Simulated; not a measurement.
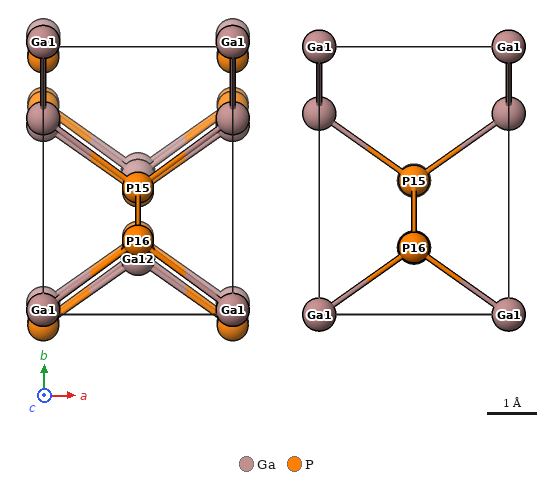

Two geometries of an interface cell of composition GaP, drawn at one scale. One is the start of a relaxation, the other its converged end. The picture is a ball-and-stick view of the cell of the calculation, seen along the c axis.

Level of theory: DFT PBE, scalar-relativistic, plane waves, PAW. Settings: plane-wave cutoff 420 eV; k-point mesh 8 × 6 × 2; occupations gaussian; smearing width 0.05 eV; no spin polarisation; cell relaxed at fixed a, b, alpha, beta, gamma; force threshold 0.02 eV/Å; at most 45 steps.

> Which of the two is the end point?

The left one is the relaxed one. Case: antiphase boundary on (1 1 0), species swapped. The largest moves relative to the cell, 0.23 Å, are those of Ga atoms. By element the largest moves are Ga 0.23 Å, P 0.23 Å. Cell: a unchanged at 3.893 Å, b unchanged at 5.505 Å, c 15.571 → 15.606 Å (+0.2 %). Volume +0.2 %. Near-neighbour distances that change, for instance: P–P 2.384 → 2.227 Å, Ga–Ga 2.384 → 2.451 Å, Ga–P 2.384 → 2.413 Å. Bond angles that change, for instance: P–P–Ga 109.5° → 113.4°, Ga–P–Ga 109.5° → 105.6°, Ga–P–Ga 109.5° → 112.9°. Over 3 accepted moves (5 points after the start) the energy falls by 0.488 eV per cell of the calculation. Largest force component: 0.97 eV/Å at the start, 0.0059 eV/Å at the end. Pressure: 0.63 GPa at the start and 0.25 GPa at the end. The line search rejected the trial step at point 3 of the run, counted from 0. The SCF was repeated once at an unchanged geometry on a basis and grid sized afresh for the cell, which shifted the energy by 0.2 meV per cell of the calculation at most.

Run time: a run of the PBE cell relaxation behind this (16 atoms in its input) took 5.7 min (wall time) on 2 threads of Arm Neoverse V2, with a peak memory of 1.2 GiB. The command was `dft run input.yaml --threads 2 --pin off --max-ram 5120MiB --backend cpu --events-out ev --progress --plain --runs-dir out`. The host was shared, and the program was a development build.
